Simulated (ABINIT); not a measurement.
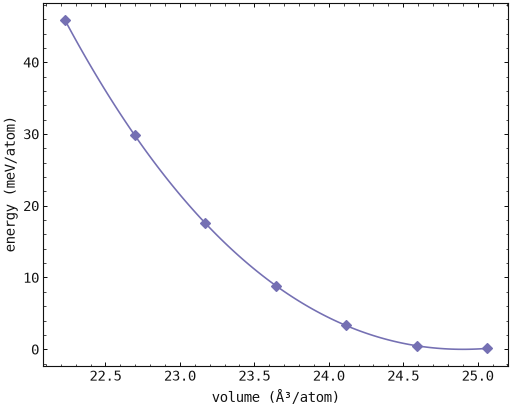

The plot gives the computed energy against volume for AgBr, space group Fm-3m (No. 225).

Structure:
```yaml
crystal:
  lattice:
    - [0.00000, 2.87015, 2.87015]
    - [2.87015, 0.00000, 2.87015]
    - [2.87015, 2.87015, 0.00000]
  atoms:
    - { symbol: Ag, position: [0.00000, 0.00000, 0.00000] }
    - { symbol: Br, position: [0.50000, 0.50000, 0.50000] }
```

Method: plane-wave DFT, no spin polarisation; energies at scaled volumes of the given cell, shape and fractions fixed, counted from the fit's minimum, third-order Birch-Murnaghan fit (ABINIT 10.8.3). Level: BP86.

- k mesh: 8×8×8
- occupations: Fermi–Dirac
- smearing width: 0.05 eV
- potentials: JTH PAW PBE v2.0
- wave cutoff: 462.6 eV
- program settings: ecut fine grid 925.187 eV

This calculation gives: equilibrium volume 24.90 Å³/atom and bulk modulus 40.1 GPa.

Now the level changes from BP86 to PBE. The second calculation uses k mesh 8×8×8. What happens?

The equilibrium volume hardly changes (24.90 and 24.93 Å³/atom) and the bulk modulus falls from 40.1 to 38.4 GPa (−4.2 %).

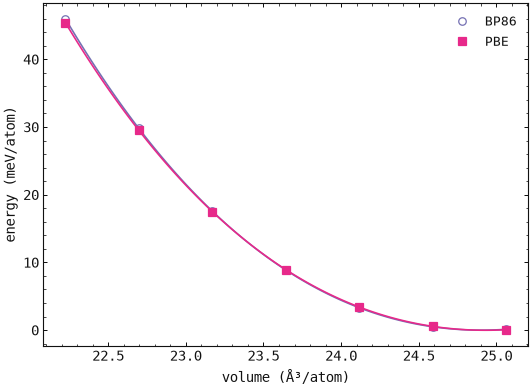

The two results together.

For both, limits of the calculation: pressures at fixed basis lie under the slope of the energies.

V0 and the bulk modulus come from third-order Birch–Murnaghan fits.

Wall time of the runs with 2 atoms in the input: PBE equation of state, 63 s on one thread of Intel Xeon Platinum 8488C (Sapphire Rapids); BP86 equation of state, 77 s on one thread of Arm Neoverse V2. Launch command: `abinit run.abi > log 2>&1`. This isn't a like-for-like benchmark. The hosts were shared, so the times are rough.
